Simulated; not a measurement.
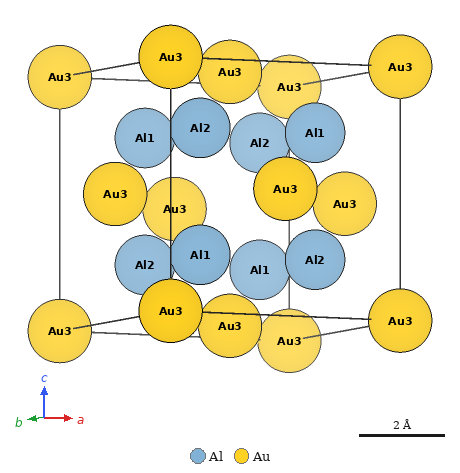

Reference structure: a symmetric starting cell of Al2Au. A spheres-only model of the conventional cell (4 times the calculation's cell), seen from a free direction. Lengths and directions refer to the drawn axes.

Computed with an electronic-structure code, DFT PBE, scalar-relativistic, plane waves, PAW. Settings: plane-wave cutoff 420 eV; k-point mesh 12 × 12 × 12; occupations gaussian; smearing width 0.1 eV; no spin polarisation.

Change: All lengths are scaled by −0.4 % (volume −1.1 %), the atoms keeping their fractional coordinates. No relaxation follows. The starting cell wasn't computed here and needn't be at equilibrium, so the pressure needn't be due to the change alone.

### What does the calculation give for the changed structure?

Near-neighbour distances before and after: Al–Au 2.598 → 2.588 Å. The space group stays Fm-3m (No. 225). The pressure is 4.8 GPa (not all of it need come from the change, since the unchanged cell can be under pressure at this level too). All forces vanish by symmetry.

Time and hardware: the PBE single point behind this (3 atoms in its input) took 7.9 s (wall time) on one thread (processor not recorded). The command was `dft run input.yaml --threads 1 --pin off --max-ram 1331MiB --backend cpu --events-out ev --progress --plain --runs-dir out`. The program was a development build.
